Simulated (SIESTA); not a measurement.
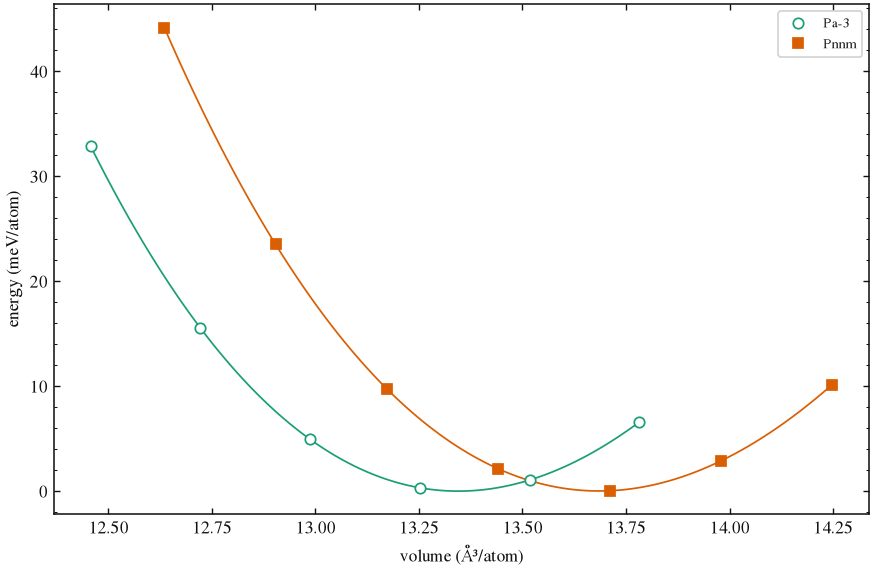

**Figure.** Energy against volume, with one curve for each structure, for FeS₂. Each energy curve has its own zero, so the curves don't rank the structures.

Settings that differ: Pa-3: k mesh 5×5×5; Pnnm: k mesh 4×4×6.

The fitted equilibrium volumes, smallest first, are Pa-3 13.345, Pnnm 13.685 Å³/atom. The fitted bulk moduli, smallest first, are Pnnm 151.2, Pa-3 156.5 GPa.

How it was computed, with SIESTA 5.4.2: DFT in numerical atomic orbitals with pseudopotentials, collinear spins; energies at scaled volumes of the given cell, shape and fractions fixed, counted from the fit's minimum, third-order Birch-Murnaghan fit. Level: PBE, collinear spin.

occupations Fermi–Dirac; smearing width 0.05 eV; potentials PseudoDojo 0.4 standard, converted to PSML, two zetas on semicore shells.

Keep in mind: mulliken charges mean little with such far-reaching orbitals (Pa-3); short basis over semicore shells; the atomic fractions, and in a volume scan the shape, are frozen while scaling, which makes layered, chain and framework solids too stiff.

Run times: of two timed runs behind this (PBE equation of state; inputs of 6 to 12 atoms), the shorter took 32 min of wall time and the longer 41 min, on one thread of Intel Xeon 6975P-C (Granite Rapids) or Intel Xeon Platinum 8259CL (Skylake/Cascade Lake). The hosts were shared, so the times are rough.
